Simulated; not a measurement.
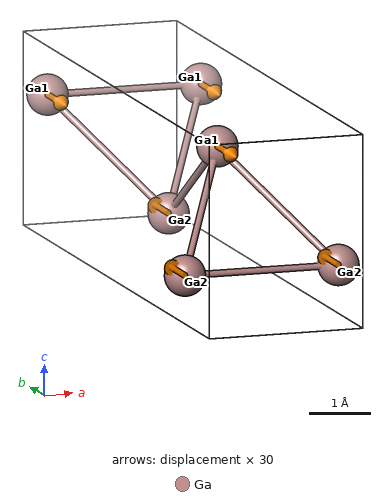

This is a relaxation of a crystal of Ga (set up in C2/c). The starting structure is drawn; orange arrows show the displacements (the part carried along by the change of the cell is left out), 30 times their true length.

A ball-and-stick model of the conventional cell (2 times the calculation's cell), seen slightly off an axis. Lengths and directions refer to the drawn axes.

The run lets cell and atoms move.

All numbers below come from Kohn-Sham DFT of a periodic cell, PBEsol, built-in PAW.

The input:
```yaml
crystal:
  lattice:
    - [1.383, -4.0265, 0.0]
    - [1.383, 4.0265, 0.0]
    - [-0.1174474948, 0.0, 3.3299294416]
  atoms:
    - { symbol: Ga, position: [0.131, 0.869, 0.75] }
    - { symbol: Ga, position: [0.869, 0.131, 0.25] }
hamiltonian:
  xc: pbesol
  pseudopotentials: { kind: paw }
kpoints:
  mp_grid: { grid: [10, 10, 8] }
scf:
  occupations: { method: fermi_dirac, width: 0.05 }
output:
  forces: true
  stress: true
  eigenvalues: true
relax:
  f_tol: 0.01
  max_steps: 40
  cell: { stress_tol: 0.05, p_target: 5.0 }
```

Command:
```bash
dft run input.yaml --threads 2 --pin off --max-ram 5632MiB --backend cpu --events-out ev --progress --plain --runs-dir out
```

> What happened in the run?

The largest moves relative to the cell, 0.027 Å, are those of Ga1 and Ga2. Ga2 goes along +b. The drawn cell changes as follows: a 2.766 → 2.739 Å (−1.0 %), b 8.053 → 7.897 Å (−1.9 %), c 3.332 → 3.093 Å (−7.2 %), β 92.0° → 91.6°; the volume changes by −9.8 %. Near-neighbour distances that change, for instance: Ga1–Ga2 2.920 → 2.778 Å, Ga1–Ga2 (another image) 2.863 → 2.734 Å, Ga1–Ga2 (another image) 2.688 → 2.627 Å, Ga1–Ga1 2.766 → 2.739 Å. The space group stays C2/c (No. 15). After 6 accepted moves (9 points after the start) the energy has risen by 5.0 meV per atom. With the target pressure of 5 GPa, the enthalpy E + pV changes by −52.0 meV per atom. The largest force component goes from 0.2 to 0.00018 eV/Å. Pressure: −1.97 GPa at the start and 5.00 GPa at the end. The line search rejected the trial steps at points 3, 5 of the run, counted from 0. The SCF was repeated once at an unchanged geometry on a basis and grid sized afresh for the cell, which shifted the energy by 0.5 meV per atom at most.

Timing: the PBEsol cell relaxation behind this (2 atoms in its input) took 37 s of wall time on 2 threads of Arm Neoverse V2, with a peak memory of 0.42 GiB. The host was shared, and the program was a development build.
